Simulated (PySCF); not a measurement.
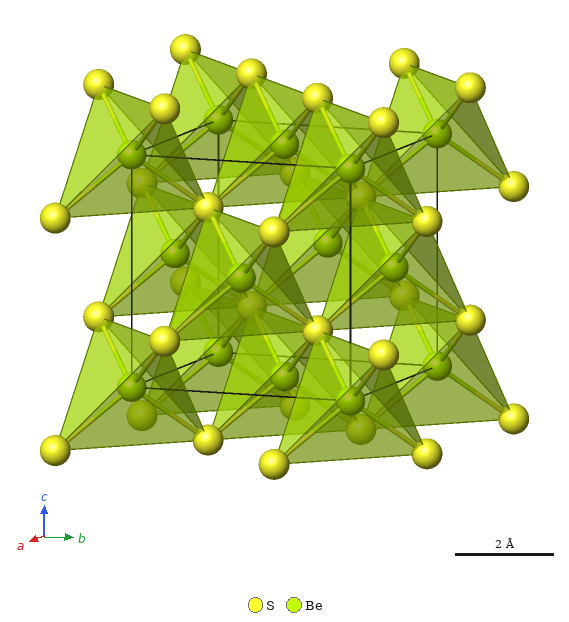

Figure 1. The structure as given in the input (polyhedral view of the cell 4 times as large as that of the calculation, set on its symmetry axes, seen slightly off an axis; polyhedra are completed across the faces of the cell). An atom can appear more than once, as a periodic image.

## Charges calculation of BeS

- system: BeS (F-43m, 2 atoms in the cell)
- method: Hartree-Fock of a periodic cell in Gaussian orbitals, HF, TZVP-MOLOPT-MGGA/GTH-MGGA (UZH), no spin polarisation (PySCF 2.14.0)

The structure derives from an entry of the Crystallography Open Database.

**Log**
```
Discarded 0 diffused primitive functions, 0 contracted functions
ETB for S: l = 0, exps = 0.24837047603522 * 2^n , n = 0..4
ETB for S: l = 1, exps = 0.24837047603522 * 2^n , n = 0..4
ETB for S: l = 2, exps = 0.24837047603522 * 2^n , n = 0..4
ETB for S: l = 3, exps = 0.24837047603522 * 2^n , n = 0..4
ETB for S: l = 4, exps = 0.24837047603522 * 2^n , n = 0..4
ETB for Be: l = 0, exps = 0.13325374837454 * 2^n , n = 0..7
ETB for Be: l = 1, exps = 0.13325374837454 * 2^n , n = 0..7
ETB for Be: l = 2, exps = 0.13325374837454 * 2^n , n = 0..7

WARN: Even tempered Gaussians are generated as DF auxbasis for  S Be

Drop primitive fitting functions with exponent < 0.02

******** <class 'pyscf.pbc.df.rsdf.RSGDF'> ********
cell num shells = 5, num cGTOs = 24, num pGTOs = 60
use_bvk = True
precision_R = 1e-10
precision_G = 1e-08
j2c_eig_always = False
omega = 0.3
ke_cutoff = 6.0723236323384455
mesh_compact = [9 9 9] (729 PWs)
auxbasis = {'S': [[0, [np.float64(3.97392761656352), 1]], [0, [np.float64(1.98696380828176), 1]], [0, [np.float64(0.99348190414088), 1]], [0, [np.float64(0.49674095207044), 1]], [0, [np.float64(0.24837047603522), 1]], [1, [np.float64(3.97392761656352), 1]], [1, [np.float64(1.98696380828176), 1]], [1, [np.float64(0.99348190414088), 1]], [1, [np.float64(0.49674095207044), 1]], [1, [np.float64(0.24837047603522), 1]], [2, [np.float64(3.97392761656352), 1]], [2, [np.float64(1.98696380828176), 1]], [2, [np.float64(0.99348190414088), 1]], [2, [np.float64(0.49674095207044), 1]], [2, [np.float64(0.24837047603522), 1]], [3, [np.float64(3.97392761656352), 1]], [3, [np.float64(1.98696380828176), 1]], [3, [np.float64(0.99348190414088), 1]], [3, [np.float64(0.49674095207044), 1]], [3, [np.float64(0.24837047603522), 1]], [4, [np.float64(3.97392761656352), 1]], [4, [np.float64(1.98696380828176), 1]], [4, [np.float64(0.99348190414088), 1]], [4, [np.float64(0.49674095207044), 1]], [4, [np.float64(0.24837047603522), 1]]], 'Be': [[0, [np.float64(17.05647979194112), 1]], [0, [np.float64(8.52823989597056), 1]], [0, [np.float64(4.26411994798528), 1]], [0, [np.float64(2.13205997399264), 1]], [0, [np.float64(1.06602998699632), 1]], [0, [np.float64(0.53301499349816), 1]], [0, [np.float64(0.26650749674908), 1]], [0, [np.float64(0.13325374837454), 1]], [1, [np.float64(17.05647979194112), 1]], [1, [np.float64(8.52823989597056), 1]], [1, [np.float64(4.26411994798528), 1]], [1, [np.float64(2.13205997399264), 1]], [1, [np.float64(1.06602998699632), 1]], [1, [np.float64(0.53301499349816), 1]], [1, [np.float64(0.26650749674908), 1]], [1, [np.float64(0.13325374837454), 1]], [2, [np.float64(17.05647979194112), 1]], [2, [np.float64(8.52823989597056), 1]], [2, [np.float64(4.26411994798528), 1]], [2, [np.float64(2.13205997399264), 1]], [2, [np.float64(1.06602998699632), 1]], [2, [np.float64(0.53301499349816), 1]], [2, [np.float64(0.26650749674908), 1]], [2, [np.float64(0.13325374837454), 1]]]}
auxcell precision= 1e-14
auxcell rcut = 26.735517351746584
omega_j2c = 0.4
mesh_j2c = [11 11 11] (1331 PWs)
auxcell num shells = 49, num cGTOs = 197, num pGTOs = 197
exp_to_discard = 0.02
len(kpts) = 8

******** <class 'pyscf.pbc.scf.khf.KRHF'> ********
method = KRHF
initial guess = minao
damping factor = 0
level_shift factor = 0
DIIS = <class 'pyscf.scf.diis.CDIIS'>
diis_start_cycle = 1
diis_space = 8
diis_damp = 0
SCF conv_tol = 1e-07
SCF conv_tol_grad = None
SCF max_cycles = 60
direct_scf = True
direct_scf_tol = 1e-13

******** PBC SCF flags ********
N kpts = 8
Exchange divergence treatment (exxdiv) = ewald
    madelung (= occupied orbital energy shift) = 0.25012417772695617
    Total energy shift due to Ewald probe charge = -1/2 * Nelec*madelung = -1.25062088863
DF object = <pyscf.pbc.df.rsdf.RSGDF object>
Set gradient conv threshold to 0.000316228

******** <class 'pyscf.pbc.df.rsdf_builder._RSNucBuilder'> ********
mesh = [11 11 11] (1331 PWs)
ke_cutoff = 11.749476955738306
omega = 0.4336157116006677
exclude_d_aux = False
exclude_dd_block = True
j2c_eig_always = False
has_long_range = True
init E= -25.2849629970096
  HOMO = 0.203775335079  LUMO = 0.493330944028  gap/eV = 7.87921
cycle= 1 E= -24.646738759143  delta_E= 0.638  |g|= 0.581  |ddm|= 6.91
  HOMO = 0.0740835990656  LUMO = 0.579849611147  gap/eV = 13.76259
cycle= 2 E= -24.6693745179329  delta_E= -0.0226  |g|= 0.161  |ddm|= 1.55
  HOMO = 0.0649339488284  LUMO = 0.58101608869  gap/eV = 14.04331
cycle= 3 E= -24.6717124891669  delta_E= -0.00234  |g|= 0.0374  |ddm|= 0.595
  HOMO = 0.0676484090579  LUMO = 0.582192279618  gap/eV = 14.00145
cycle= 4 E= -24.6718829489664  delta_E= -0.00017  |g|= 0.0117  |ddm|= 0.134
  HOMO = 0.0670995066496  LUMO = 0.582296301934  gap/eV = 14.01922
cycle= 5 E= -24.6719001085625  delta_E= -1.72e-05  |g|= 0.00166  |ddm|= 0.0469
  HOMO = 0.0670648369222  LUMO = 0.582365650798  gap/eV = 14.02205
cycle= 6 E= -24.6719004958033  delta_E= -3.87e-07  |g|= 0.000245  |ddm|= 0.00701
  HOMO = 0.0670684122714  LUMO = 0.582376297828  gap/eV = 14.02224
cycle= 7 E= -24.6719005032966  delta_E= -7.49e-09  |g|= 2.41e-05  |ddm|= 0.00145
  HOMO = 0.067067943884  LUMO = 0.582376529067  gap/eV = 14.02226
Extra cycle  E= -24.6719005033474  delta_E= -5.08e-11  |g|= 7.95e-06  |ddm|= 0.000107
converged SCF energy = -24.6719005033474
levels (eV)
k  0.0000  0.0000  0.0000   -116.431 -16.212 1.825 1.825 1.825 17.444 17.469 17.469 17.469 29.398
k  0.0000  0.0000  0.5000   -116.431 -13.933 -5.200 0.620 0.620 16.888 19.203 19.203 25.194 29.494
k  0.0000  0.5000  0.0000   -116.431 -13.933 -5.200 0.620 0.620 16.888 19.203 19.203 25.194 29.494
k  0.0000  0.5000  0.5000   -116.431 -13.111 -4.391 -1.307 -1.307 15.847 15.942 26.353 26.353 29.038
k  0.5000  0.0000  0.0000   -116.431 -13.933 -5.200 0.620 0.620 16.888 19.203 19.203 25.194 29.494
k  0.5000  0.0000  0.5000   -116.431 -13.111 -4.391 -1.307 -1.307 15.847 15.942 26.353 26.353 29.038
k  0.5000  0.5000  0.0000   -116.431 -13.111 -4.391 -1.307 -1.307 15.847 15.942 26.353 26.353 29.038
k  0.5000  0.5000  0.5000   -116.431 -13.933 -5.200 0.620 0.620 16.888 19.203 19.203 25.194 29.494
Mulliken charges [-0.92664  0.92664]
 ** Mulliken pop on meta-lowdin orthogonal AOs **
 ** Mulliken pop  **
pop of  0 S 3s            1.79071
pop of  0 S 4s            0.00133
pop of  0 S 5s            0.00287
pop of  0 S 3px           1.75042
pop of  0 S 3py           1.75042
pop of  0 S 3pz           1.75042
pop of  0 S 4px           0.02095
pop of  0 S 4py           0.02095
pop of  0 S 4pz           0.02095
pop of  0 S 5px           0.00290
pop of  0 S 5py           0.00290
pop of  0 S 5pz           0.00290
pop of  0 S 3dxy          0.01056
pop of  0 S 3dyz          0.00608
pop of  0 S 3dz^2         0.01503
pop of  0 S 3dxz          0.00608
pop of  0 S 3dx2-y2       0.01056
pop of  1 Be 1s           1.99999
pop of  1 Be 2s           0.61000
pop of  1 Be 3s           0.00142
pop of  1 Be 4s           0.00009
pop of  1 Be 2px          0.07416
pop of  1 Be 2py          0.07416
pop of  1 Be 2pz          0.07416
 ** Mulliken atomic charges  **
charge of    0S =     -1.16602
charge of    1Be =      1.16602
```

This output came from the following input.

**Input file**
```python
import json
import numpy as np
from pyscf.pbc import gto, scf, dft, df

cell = gto.Cell()
cell.basis = {'Be': 'TZVP-MOLOPT-MGGA-GTH-q4', 'S': 'TZVP-MOLOPT-MGGA-GTH-q6'}
cell.pseudo = {'Be': 'GTH-MGGA-q4', 'S': 'GTH-MGGA-q6'}
cell.fromfile('BeS.cif')
cell.ke_cutoff = 400  # hartree
cell.exp_to_discard = 0.02
cell.precision = 1e-08
cell.max_memory = 5040  # MB
cell.verbose = 4
cell.build()

res = {}
kpts = cell.make_kpts([2, 2, 2])
mf = scf.KRHF(cell, kpts, exxdiv='ewald')
mf = mf.rs_density_fit()
mf.with_df._cderi_to_save = 'cderi.h5'
mf.with_df.build(j_only=False)
mf.conv_tol = 1e-07
mf.max_cycle = 60

mf.kernel()
res.update(converged=bool(mf.converged), e_tot=mf.e_tot, nelec=cell.nelectron, nao=cell.nao, mesh=list(map(int, cell.mesh)), a=cell.lattice_vectors().tolist(), coords=cell.atom_coords().tolist(),
           mo_energy=[np.real(x).tolist() for x in mf.mo_energy], mo_occ=[np.real(x).tolist() for x in mf.mo_occ])
res.update(kpts=cell.get_scaled_kpts(kpts).tolist())
res['parts'] = {k: float(np.real(v)) for k, v in mf.scf_summary.items() if np.isscalar(v)}
json.dump(res, open('results.json', 'w'))
if not mf.converged:
    raise SystemExit('SCF not converged')

print('levels (eV)')
for i, kp in enumerate(res['kpts'][:40]):
    print('k %7.4f %7.4f %7.4f  ' % tuple(kp), ' '.join('%.3f' % (x * 27.211386) for x in res['mo_energy'][i][:10]))

# Mulliken populations
dm, s = np.asarray(mf.make_rdm1()), np.asarray(mf.get_ovlp())
sites = cell.aoslice_by_atom()[:, 2:]
tot = np.einsum('kij,kji->i', dm, s).real / len(kpts)
res['mulliken'] = [cell.atom_charge(i) - tot[a0:a1].sum() for i, (a0, a1) in enumerate(sites)]
print('Mulliken charges', np.round(res['mulliken'], 5))
res['meta_lowdin'] = mf.mulliken_meta()[1].tolist()
res['done'] = True
json.dump(res, open('results.json', 'w'))
```

**File BeS.cif**
```
data_BeS
_cell_length_a 3.42946789
_cell_length_b 3.42946789
_cell_length_c 3.42946789
_cell_angle_alpha 60.00000000
_cell_angle_beta 60.00000000
_cell_angle_gamma 60.00000000
_space_group_name_H-M_alt 'P1'
_space_group_name_Hall 'P 1'
_space_group_IT_number 1
loop_
_space_group_symop_operation_xyz
'x,y,z'
loop_
_atom_site_label
_atom_site_type_symbol
_atom_site_symmetry_multiplicity
_atom_site_Wyckoff_symbol
_atom_site_fract_x
_atom_site_fract_y
_atom_site_fract_z
_atom_site_occupancy
S1 S 1 a 0.7500000000 0.7500000000 0.7500000000 1
Be1 Be 1 a 0.0000000000 0.0000000000 0.0000000000 1
```

Launched with:
```bash
OMP_NUM_THREADS=4 python -u run.py > log
```

**Summary**

```csv
quantity,value
outcome,converged
space group (tolerance 0.01 Å),F-43m (216)
electrons treated,10
free energy,−671.3566 eV
total energy,−671.3566 eV
Fermi energy,1.825 eV
gap on the k-point mesh,14.02 eV
hardware,"4 threads of Arm Neoverse V2, 24 GiB of memory available, shared host"
wall time,50 s (CPU time 2.5 min)
peak memory,0.21 GiB
```

**Notes**

Notes on the run: Even tempered Gaussians are generated as DF auxbasis for  S Be. Points of doubt noted for this run: coarse mesh; mesh coarse for exact exchange. The mesh needn't hold the band edges, so the true gap of this method can differ. The k-point mesh may be coarse for a cell of this size, so the results may not be converged.
